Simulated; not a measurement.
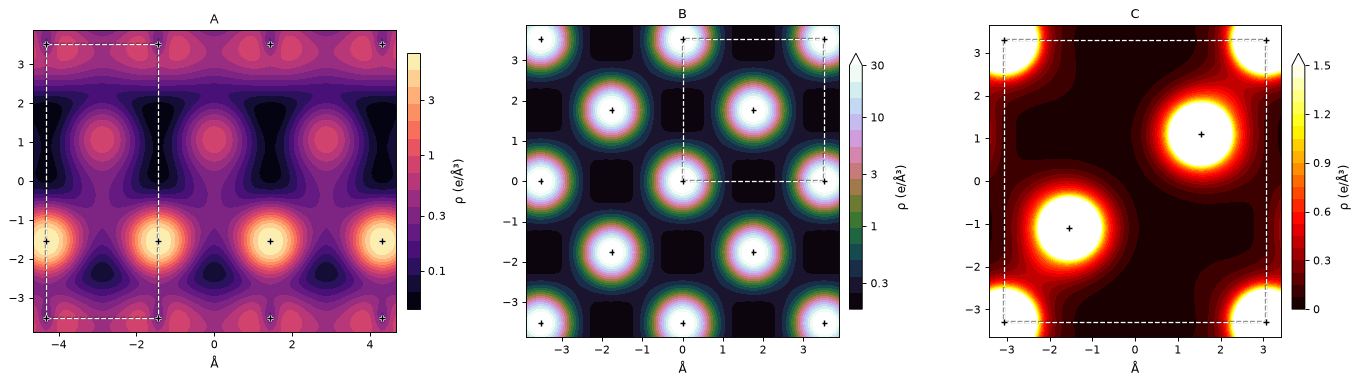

The valence pseudo-density of 3 systems, each on a plane through atoms (crosses mark nuclei in the plane).

Theory: DFT PBE, plane waves, PAW.

System 1: SnSe$_{2}$, the (110) plane of the conventional cell. Space group P-3m1.

```
Sn Se
1.0
     3.81100    0.00000    0.00000
    -1.90550    3.30042    0.00000
     0.00000    0.00000    6.13600
Sn Se
1 2
Direct
  0.00000 0.00000 0.00000
  0.33333 0.66667 0.24900
  0.66667 0.33333 0.75100
```

System 2: Ni, the (100) plane of the conventional cell. Space group Fm-3m; spin-polarised.

```
CELL_PARAMETERS angstrom
3.52387 0.00000 0.00000
0.00000 3.52387 0.00000
0.00000 0.00000 3.52387
ATOMIC_POSITIONS crystal
Ni 0.00000 0.00000 0.00000
Ni 0.50000 0.50000 0.00000
Ni 0.50000 0.00000 0.50000
Ni 0.00000 0.50000 0.50000
```

System 3: B$_{2}$O, the (010) plane of the conventional cell. Space group P-3m1.

**Which map belongs to which system?**

Panel A is system 3, B$_{2}$O: the plane holds B and O. B–O (2.00 Å): ρ at the midpoint is about 0.44 e/Å³, with its minimum of 0.33 e/Å³ about 0.7 Å from B. Panel B is system 2, Ni: the plane holds Ni. Ni–Ni (2.49 Å): ρ is about 0.32 e/Å³ halfway. Panel C is system 1, SnSe$_{2}$: the plane holds Sn and Se. Sn–Se (2.68 Å): the density is about 0.41 e/Å³ at the midpoint.

Run times: 3 timed runs behind this took 1.9 to 21 s of wall time each, on one thread of various Arm Neoverse and Intel Xeon processors. The hosts were shared, so the times are rough. The program was a development build.
